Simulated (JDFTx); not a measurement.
# TiC: 7 runs along one coordinate

System: TiC (Fm-3m, 2 atoms in the cell).
Method: Kohn-Sham DFT of a periodic cell, PBE, PseudoDojo-SR-PBE-0.5-standard, no spin polarisation (JDFTx 1.7.0 (patched build)).

The 7 runs differ only in the geometry, by an even scaling of the cell at fixed fractional positions. The structure derives from a Materials Project entry.

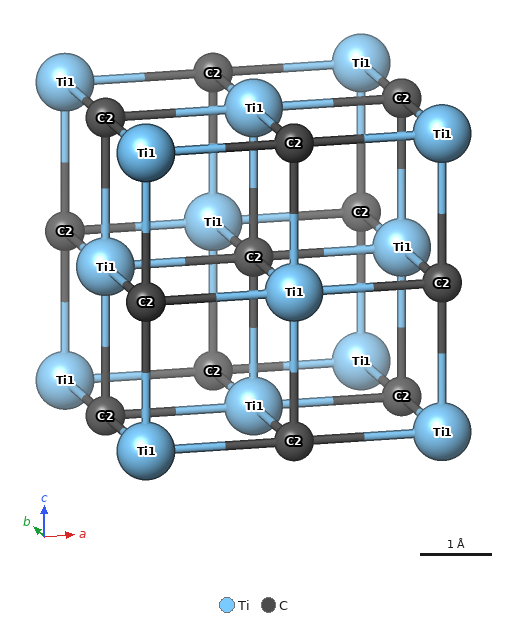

Figure 1. The structure of run 4 (ball-and-stick view of the cell 4 times as large as that of the calculation, set on its symmetry axes, seen slightly off an axis; atoms are numbered from 1 in the order of the input).

### Input of run 4
```
lattice \
    0.0000000000     4.0926154775     4.0926154775 \
    4.0926154775     0.0000000000     4.0926154775 \
    4.0926154775     4.0926154775     0.0000000000
coords-type Lattice
ion Ti     0.0000000000     0.0000000000     0.0000000000 1
ion C      0.5000000000     0.5000000000     0.5000000000 1

ion-species pseudo/Ti.upf
ion-species pseudo/C.upf
elec-cutoff 42
elec-ex-corr gga-PBE
kpoint-folding 11 11 11
elec-smearing Fermi 0.0018374661
elec-n-bands 14
electronic-SCF nIterations 100 energyDiffThreshold 1e-08
electronic-minimize nIterations 30 energyDiffThreshold 1e-7
forces-output-coords Cartesian

dump-name run.$VAR
dump End Ecomponents EigStats BandEigs Kpoints Forces Stress
```

Command:
```bash
jdftx -c 1 -i TiC.in -o TiC.out
```

Lattice vectors (Å) and fractional positions of run 4:
```
   0.000000    2.165719    2.165719
   2.165719    0.000000    2.165719
   2.165719    2.165719    0.000000
Ti  0.000000  0.000000  0.000000
C   0.500000  0.500000  0.500000
```

Run 3 differs from it as follows:
```diff
-    0.0000000000     4.0926154775     4.0926154775 \
-    4.0926154775     0.0000000000     4.0926154775 \
-    4.0926154775     4.0926154775     0.0000000000
+    0.0000000000     4.0651474319     4.0651474319 \
+    4.0651474319     0.0000000000     4.0651474319 \
+    4.0651474319     4.0651474319     0.0000000000
```

### Results, with one run withheld

```tsv
run	volume per atom (Å³)	free energy per atom, from the lowest run given (meV)	pressure (GPa)
1	9.548	33.39	18.02
2	9.752	14.68	11.48
3	9.955	?	?
4	10.158	0.00	0.29
5	10.361	2.61	−4.48
6	10.564	11.02	−8.86
7	10.767	24.68	−12.75
```

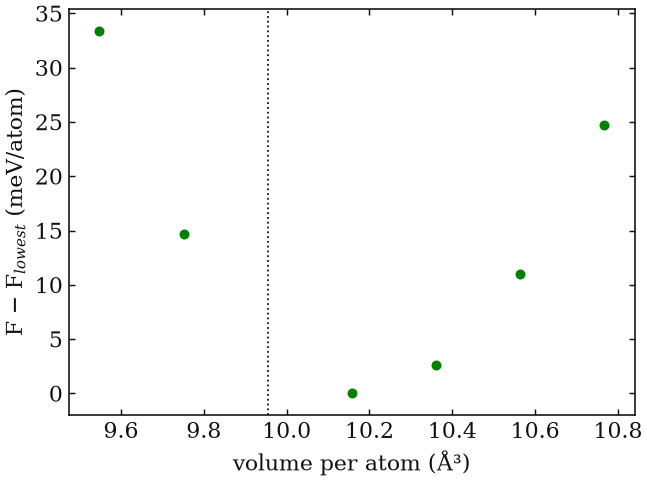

Figure 2. Free energy per atom of the runs given; the dotted line marks run 3.

Estimate the energy of run 3 from the others.

A cubic polynomial in V^(−2/3) (the Birch–Murnaghan form), fitted to the 6 runs given, misses them by at most 0.02 meV per atom. With x = V^(−2/3) − 0.21295 Å⁻², it reads F = −0.0041082 − 23.239 x + 3.9511e+05 x² − 1.5463e+05 x³ (meV per atom). At run 3 it gives 3.82 meV per atom, and the run itself gives 3.79. The slope of the fit gives a pressure −dF/dV of 5.69 GPa there, and the run prints 5.61 GPa. The two needn't agree exactly: the fit is approximate, and the printed stress is taken on a finite basis. The fit has its minimum at 10.174 Å³ per atom, where V d²F/dV² gives 251 GPa: the bulk modulus at this level, since symmetry fixes the shape and the positions.

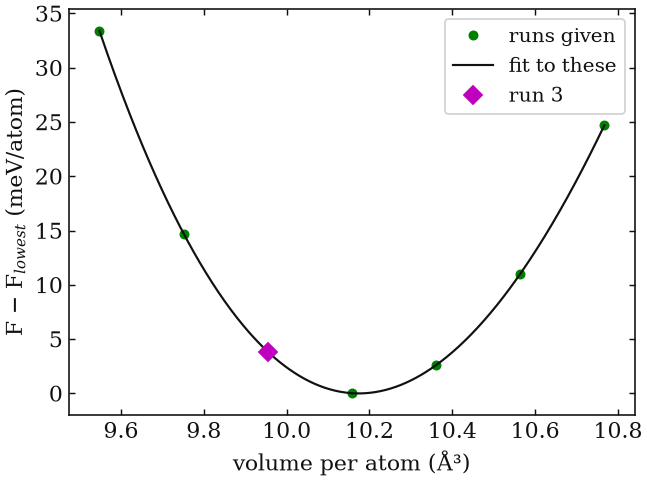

Figure 3. The fit and the withheld run.

### Some lines of the output (run 3)
```
[...]
unit cell volume = 134.357
     Etot =      -64.1028102513644740
        F =      -64.1028961962574897
	HOMO-LUMO gap: +0.008183
	Optical gap  : +0.010509 at state 1 ( [ +0.000000 +0.000000 +0.090909 ] spin 0 )
```

Run times: 7 timed runs behind this (PBE equation of state; inputs of 2 atoms) needed 55 to 90 s of wall time each (median 58 s), on one thread of Arm Neoverse V1. The hosts were shared with other jobs.
